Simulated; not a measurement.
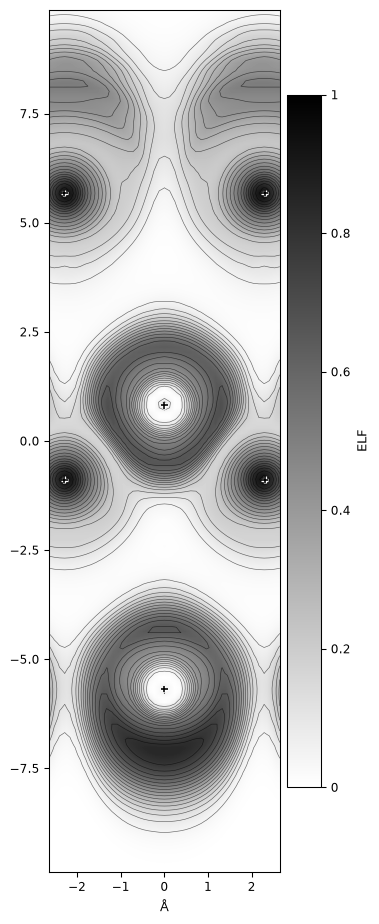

The electron localisation function on a plane through atoms (crosses mark nuclei in the plane).

Theory: DFT PBEsol, scalar-relativistic, plane waves, PAW.

Candidates:
A. MgS, a = 3.63 Å, b = 3.63 Å, c = 6.13 Å, α = 90.00°, β = 90.00°, γ = 120.00°. Space group P6₃/mmc; a cell that goes back to a database of computed crystals (as listed there, or changed since), not necessarily the ambient phase.
B. Co2Ge, a = 3.83 Å, b = 3.83 Å, c = 4.74 Å, α = 90.00°, β = 90.00°, γ = 120.00°. Space group P6₃/mmc; a cell that goes back to a database of computed crystals (as listed there, or changed since), not necessarily the ambient phase; computed pressure about 30 GPa in this cell; computed without spin polarisation.
C. CdTe (slab), a = 4.59 Å, b = 4.59 Å, c = 26.36 Å, α = 90.00°, β = 90.00°, γ = 90.00°. 

Which system is this?

Answer. Candidate C: CdTe on the (100) plane of the calculation cell, a cut from vacuum to vacuum, which holds Te and Cd. Cd–Te (2.86 Å): the ELF is about 0.45 at the midpoint and 0.15 at its lowest between the atoms.

Timing: 3 timed runs behind this (inputs of 4 to 8 atoms) took 21 s to 3.1 min of wall time each, on one thread of Arm Neoverse N1 or Intel Xeon 6975P-C (Granite Rapids). The hosts were shared, so the times are rough. The program was a development build.
